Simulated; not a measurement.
Cell and atoms:

```
Zr S
1.0
     5.20716    0.00000    0.00000
     0.00000    3.65674    0.00000
    -1.21385    0.00000    9.38633
Zr S
2 6
Cartesian
  0.6942 2.7426 6.0750
  3.2991 0.9142 3.3114
  4.3312 2.7426 1.7390
  -0.3379 0.9142 7.6473
  0.6949 0.9142 4.2098
  3.2984 2.7426 5.1765
  1.7295 0.9142 7.6454
  2.2638 2.7426 1.7409
```

Characterise the structure given above.

The structure is one of ZrS$_{3}$. It is primitive monoclinic, space group P2_1/m (No. 11). Content of the cell: 2 Zr, 6 S (Z = 2). The Zr atoms are each bonded to eight S at 2.61 to 2.75 Å. S takes three kinds of site: 2e with two Zr and one S in a trigonal pyramidal arrangement (2.62 Å to Zr, 2.07 Å to S); 2e with four Zr at 2.61 to 2.75 Å; 2e with two Zr and one S in a trigonal pyramidal arrangement (2.62 Å to Zr, 2.07 Å to S). Some metal-metal contacts may not be counted. The contacts within bonding distance build ZrS3 layers parallel to (001).

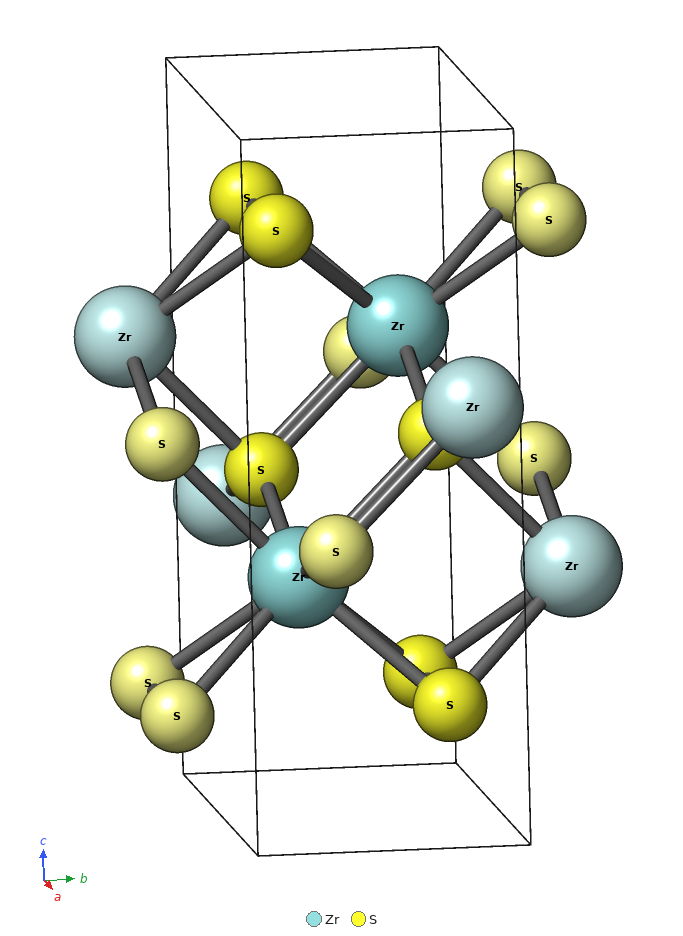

Ball-and-stick representation of a periodic structure, projected slightly off an axis. The conventional unit cell is outlined; an atom on or near a face, edge or corner is repeated at each equivalent position. Bonded neighbours in the next cells are drawn too, in fainter colours. Colours: zirconium light teal, sulfur yellow.

The starting point was a structure listed in the Materials Project. It was relaxed at fixed volume with DFT r2SCAN, scalar-relativistic, plane waves, PAW.

Time and hardware: a run of the r2SCAN fixed-volume relaxation behind this (8 atoms in its input) took 2.4 min on 2 threads of Arm Neoverse V2, with a peak memory of 1 GiB. The command was `dft run input.yaml --threads 2 --pin off --max-ram 5120MiB --backend cpu --events-out ev --progress --plain --runs-dir out`. The host was shared, and the program was a development build.
